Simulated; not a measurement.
Read the following structure.

```cif
data_structure
_symmetry_space_group_name_H-M 'P 1'
_symmetry_Int_Tables_number 1
_cell_length_a 3.7710
_cell_length_b 3.7710
_cell_length_c 6.1150
_cell_angle_alpha 90.000
_cell_angle_beta 90.000
_cell_angle_gamma 90.000
_cell_volume 86.96
loop_
_atom_site_label
_atom_site_type_symbol
_atom_site_fract_x
_atom_site_fract_y
_atom_site_fract_z
_atom_site_occupancy
Tl1 Tl 0.00000 0.00000 0.00000 1
F1 F 0.50000 0.50000 0.00000 1
Tl2 Tl 0.50000 0.50000 0.50000 1
F2 F 0.00000 0.00000 0.50000 1
```

Before looking at a picture, describe the arrangement of atoms.

Answer. The formula is TlF. The symmetry is that of I4/mmm (No. 139), on a body-centred tetragonal lattice. The cell comprises 2 formula units: 2 Tl, 2 F. With all contacts inside bonding distance counted, the coordination numbers are Tl 6 and F 6.

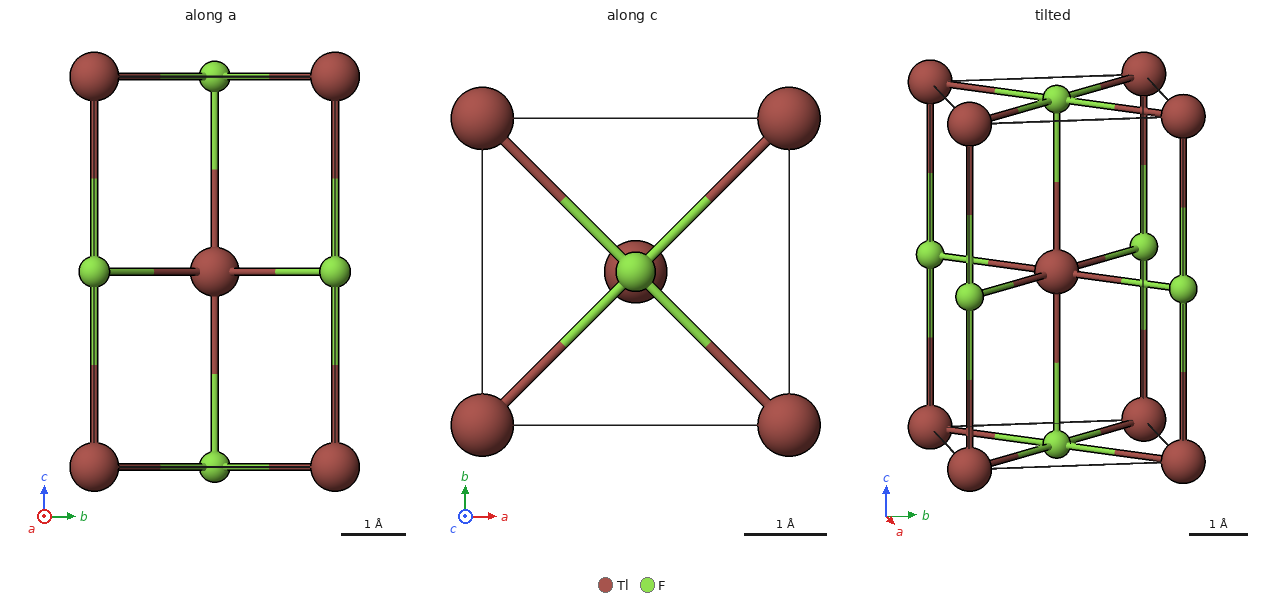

Shown here is a ball-and-stick view of the crystal, taken along the a axis, along the c axis and slightly off an axis. The conventional unit cell is drawn as a box. Colours: thallium brown, fluorine green.

The model was built from a structure as deposited in the Crystallography Open Database. Earlier steps of the study may have refined or changed the cell and positions. It was run through an electronic-structure code as a DFT input.

Run time: the run behind this (2 atoms in its input) took 27 s (wall time) on one thread of Intel Xeon 6975P-C (Granite Rapids). Launch command: `dft run input.yaml --threads 1 --pin off --max-ram 2048MiB --backend cpu --events-out ev --progress --plain --runs-dir out`. The host was shared with other jobs. The program was a development build.
